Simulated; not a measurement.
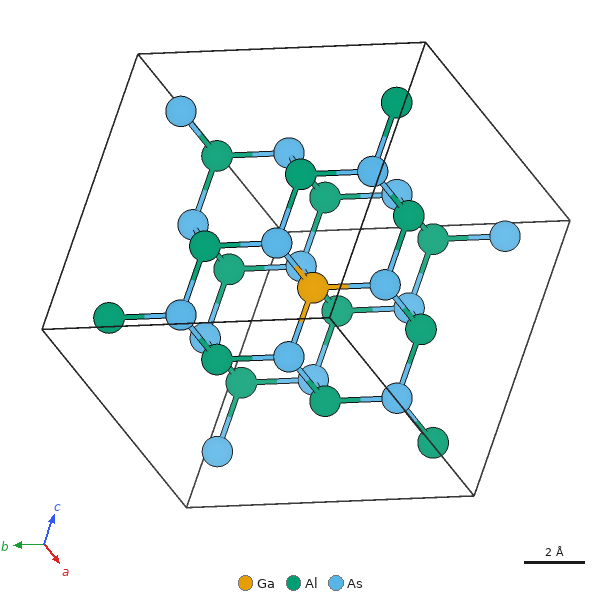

The image is a ball-and-stick drawing of a crystal, viewed from a general direction. The frame is the supercell; atoms at its boundary are shown with their periodic copies. The host is AlAs, in a cell of 32 sites, and the cell is neutral.

What defect is present?

Answer. Gallium on an aluminium site (a substitutional impurity). It is bonded to four As in a tetrahedral arrangement at about 2.5 Å.

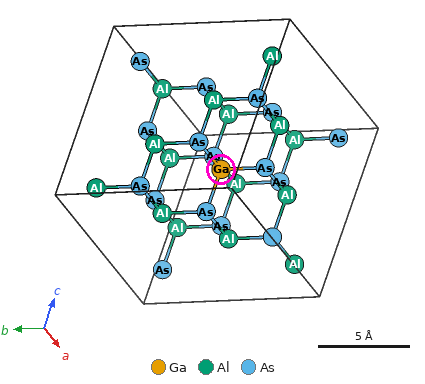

The same cell with a ring at the defect's site.

The atoms were relaxed in the host's cell with the program, DFT PBE, scalar-relativistic, plane waves, PAW.

Timing: the PBE relaxation behind this took 78 s of wall time on 4 threads of Intel Xeon Platinum 8259CL (Skylake/Cascade Lake). Shared machine; development build.
